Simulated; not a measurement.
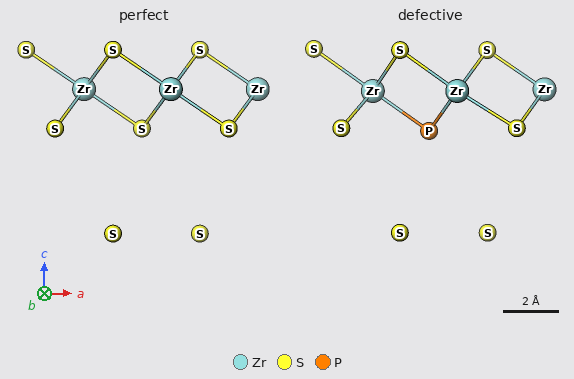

Left: perfect ZrS₂. Right: the same region with one point defect, after relaxing the atoms in a supercell of 27 sites. Style: ball-and-stick. Shown: the atoms within 5.4 Å of one point, in a slice 4.2 Å thick across the line of sight, along the b axis.

Computed with DFT PBE, scalar-relativistic, plane waves, PAW. Settings: plane-wave cutoff 420 eV; k-point mesh 2 × 2 × 2; occupations gaussian; smearing width 0.01 eV; mesh shifted by (0.5, 0.5, 0.5); no spin polarisation. The cell is small and the k-mesh coarse, so the numbers are rough. A uniform background neutralises the charged cell. The axes drawn are those of the host's conventional cell.

What kind of defect was made?

Answer. A sulfur atom is replaced by phosphorus.

The charge state of the cell is −1.

What does the relaxation do around it?

Answer. In the host the S atom has 3 Zr at 2.57 Å; the P atom ends with 3 Zr at 2.54 Å. Of the host's atoms, a zirconium atom moves furthest from its site, by 0.10 Å. The P atom itself moves 0.10 Å from where it was put.

Wall-clock times with 27 atoms in the input, where recorded: PBE single point, 9.1 s; PBE relaxation, 92 s. They ran on 4 threads of Arm Neoverse V1. Each time covers all that its run computed. The machines were shared with other jobs. The program was a development build.
